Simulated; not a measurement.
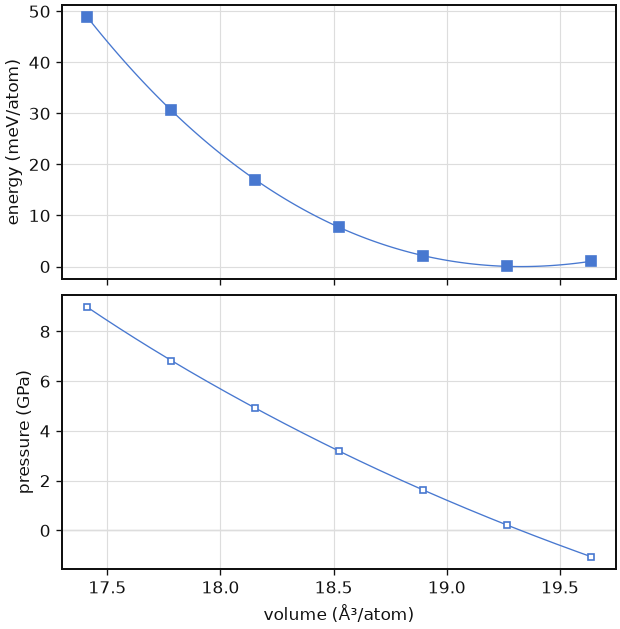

The picture above shows the energy and pressure against volume for Ge, space group I4_1/amd (No. 141).

The given structure:
```yaml
crystal:
  lattice:
    - [-2.57449, 2.57449, 1.39741]
    - [2.57449, -2.57449, 1.39741]
    - [2.57449, 2.57449, -1.39741]
  atoms:
    - { symbol: Ge, position: [0.50000, 0.50000, 0.00000] }
    - { symbol: Ge, position: [0.25000, 0.75000, 0.50000] }
```

How it was computed, with an electronic-structure code: plane-wave DFT, no spin polarisation; energies at scaled volumes of the given cell, shape and fractions fixed, counted from the fit's minimum, third-order Birch-Murnaghan fit. Level: PBE.

- k mesh: 11×11×11
- occupations: Fermi–Dirac
- smearing width: 0.05 eV
- potentials: built-in PAW
- wave cutoff: 420 eV
- density cutoff: 1680 eV

**How stiff is the solid, and where is its volume at rest?**

A third-order Birch–Murnaghan fit gives V0 = 19.33 Å³/atom, B0 = 68.6 GPa and B′ = 4.3.

**What does the pressure do across the range?**

It falls from 8.97 GPa at volume 17.41 Å³/atom to −1.05 GPa at 19.64 Å³/atom, and changes sign near 19.33 Å³/atom.

Caveats: the atomic fractions, and in a volume scan the shape, are frozen while scaling, which makes layered, chain and framework solids too stiff.

Timing: a run of the PBE equation of state behind this (2 atoms in its input) needed 25 s of wall time on one thread of Intel Xeon at 2.3 GHz. The host was shared with other jobs. The program was a development build.
